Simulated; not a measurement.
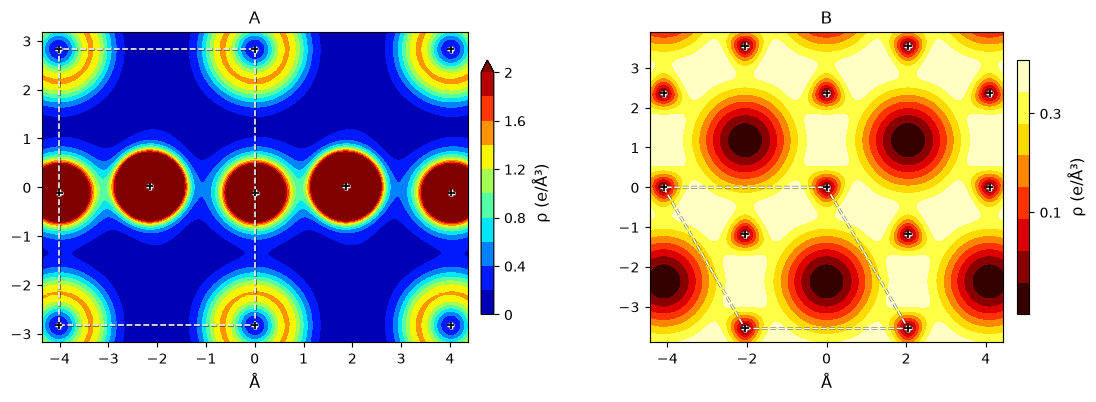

The valence electron density of 2 systems, each on a plane through atoms (crosses mark nuclei in the plane).

All numbers below come from an electronic-structure code, Kohn-Sham DFT of a periodic cell, PBEsol, built-in PAW.

System 1: Si, the (001) plane of the conventional cell. Space group P6/mmm; a generated structure, not necessarily the stable one.

System 2: BaTiO$_{3}$, the (110) plane of the conventional cell. Space group P1; not relaxed (largest force 1.3 eV/Å); computed pressure about −3 GPa in this cell.

Match each panel to its system.

Panel A is system 2, BaTiO$_{3}$: the plane holds Ba, Ti and O. Ti–O (1.86 Å): ρ is about 0.92 e/Å³ halfway. Panel B is system 1, Si: the plane holds Si. Si–Si (2.37 Å): ρ at the midpoint is about 0.53 e/Å³.

Wall-clock times: PBEsol cell relaxation (2 atoms), 3.9 s; PBEsol band structure (5 atoms), 41 s. They ran on 2 threads of Arm Neoverse V1. The times give a sense of scale, and aren't a controlled comparison. The hosts were shared, and the program was a development build.
